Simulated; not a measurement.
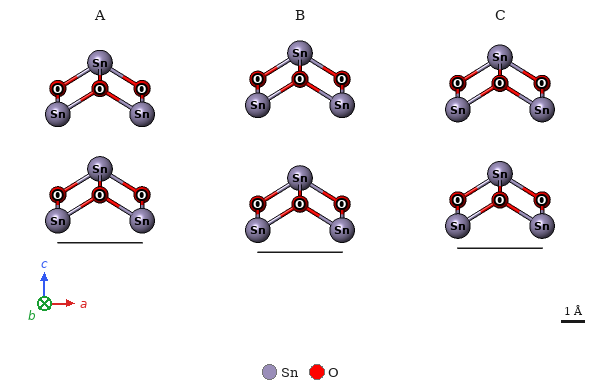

3 geometries from one constrained relaxation of a slab of composition SnO, in shuffled order. A ball-and-stick model of the 1 × 2 repeat of the cell, outlined in the plane, without the vacuum, seen along the b axis.

Case: bilayer, upper layer shifted by (0, 0).

These are results of an electronic-structure code, DFT PBE+D3(BJ), scalar-relativistic, plane waves, PAW, not measurements. Settings: plane-wave cutoff 420 eV; k-point mesh 6 × 6 × 1; occupations gaussian; smearing width 0.02 eV; no spin polarisation; atoms relaxed in a fixed cell; force threshold 0.01 eV/Å; at most 50 steps.

Q: Order the frames from highest to lowest energy.

A: B, C, A. They are steps 0, 1, 6, at +0.136 eV per cell of the calculation, +57.0 meV per cell of the calculation relative to the last. The largest moves relative to the structure's centre, 0.43 Å, are those of Sn atoms. Largest moves by element: Sn 0.43 Å, O 0.42 Å. The cell stays as it was. The energy falls by 0.136 eV per cell of the calculation in 5 accepted moves (6 points after the start). The largest force component goes from 0.097 to 0.00025 eV/Å. The line search rejected the trial step at point 3 of the run, counted from 0.

Run time: the PBE+D3(BJ) relaxation behind this (8 atoms in its input) took 2.7 min of wall time on 2 threads of AMD EPYC 7R43 (Zen 3), with a peak memory of 1.2 GiB. Command: `dft run input.yaml --threads 2 --pin off --max-ram 5120MiB --backend cpu --events-out ev --progress --plain --runs-dir out`. The host was shared, and the program was a development build.
